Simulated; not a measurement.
System: CrCuO₂, space group R-3m (No. 166).

Structure:
```cif
data_structure
_symmetry_space_group_name_H-M 'P 1'
_symmetry_Int_Tables_number 1
_cell_length_a 5.9262
_cell_length_b 5.9262
_cell_length_c 5.9262
_cell_angle_alpha 29.140
_cell_angle_beta 29.140
_cell_angle_gamma 29.140
_cell_volume 43.66
loop_
_atom_site_label
_atom_site_type_symbol
_atom_site_fract_x
_atom_site_fract_y
_atom_site_fract_z
_atom_site_occupancy
Cr1 Cr 0.50000 0.50000 0.50000 1
Cu1 Cu 0.00000 0.00000 0.00000 1
O1 O 0.10796 0.10796 0.10796 1
O2 O 0.89204 0.89204 0.89204 1
```

One of the inputs:
```
crystal:
  lattice:
    - [1.5007066361, 0.8664333805, 5.7082451021]
    - [-1.5007066361, 0.8664333805, 5.7082451021]
    - [0.0, -1.7328667605, 5.7082451022]
  atoms:
    - { symbol: Cr, position: [0.5, 0.5, 0.5], spin: 2.7 }
    - { symbol: Cu, position: [0.0, 0.0, 0.0], spin: 0.05 }
    - { symbol: O, position: [0.1079636755, 0.1079636755, 0.1079636755] }
    - { symbol: O, position: [0.8920363245, 0.8920363245, 0.8920363245] }
basis:
  ecutwfc: 500
  ecutrho_ratio: 4
kpoints:
  mp_grid: { grid: [10, 10, 10] }
hamiltonian:
  xc: r2scan
scf:
  occupations: { method: gaussian, width: 0.05 }
output:
  forces: true
  stress: true
  eigenvalues: true
  populations: true
magnetization:
  spin_polarized: true
relax:
  f_tol: 0.01
  max_steps: 40
  cell: { stress_tol: 0.1, fix: [volume] }
```

Launched with:
```bash
dft run input.yaml --threads 4 --pin off --max-ram 7168MiB --backend cpu --events-out ev --progress --plain --runs-dir out
```

Method: plane-wave density functional theory, PAW datasets, Gaussian smearing 0.05 eV: equation of state, the given cell scaled in volume with shape and atoms relaxed at each volume (as far as symmetry leaves them free); third-order Birch-Murnaghan fit. Level: r2SCAN, collinear spin. The state reached is ferromagnetic.

PAW set soft_2; wave cutoff 500 eV; k mesh 10×10×10.

V(given) is 10.92 Å³/atom.

Describe the result: the energy above the given cell, pressure, largest site moment and gap on the k mesh against V/V(given). The V/V(given) takes the values 0.96, 0.98, 1.00, 1.02, 1.04, 1.07.

A third-order Birch–Murnaghan fit gives V0 = 10.91 Å³/atom, B0 = 169 GPa and B′ = 3.9. The energy above the given cell is 9.81 meV/atom at V/V(given) 0.96 and 25.17 meV/atom at 1.07; the lowest computed point is at V/V(given) 1.00 (0.00 meV/atom), and no other minimum shows. The pressure falls from 7.5 GPa at V/V(given) 0.96 to −10.0 GPa at 1.07, and changes sign near 1.00. The largest site moment rises from 2.415 μB at V/V(given) 0.96 to 2.510 μB at 1.07.

```
V/V(given)  energy above the given cell (meV/atom)  pressure (GPa)  largest site moment (μB)  gap on the k mesh (eV)
      0.96                                    9.81             7.5                     2.415                   1.728
      0.98                                    2.37             3.5                     2.433                   1.751
      1.00                                    0.00             0.0                     2.450                   1.718
      1.02                                    2.23            -3.2                     2.467                   1.685
      1.04                                    8.62            -6.1                     2.484                   1.649
      1.07                                   25.17           -10.0                     2.510                   1.594
```

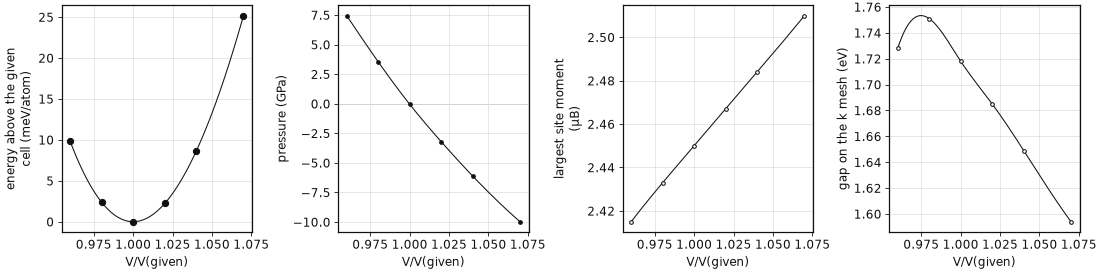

Caveats: not tested for a lower state.

Timing: 6 of the runs behind this (inputs of 4 atoms) took 34 to 60 s of wall time each (median 46 s), on 4 threads of Arm Neoverse V2. The hosts were shared, so the times are rough. The program was a development build.
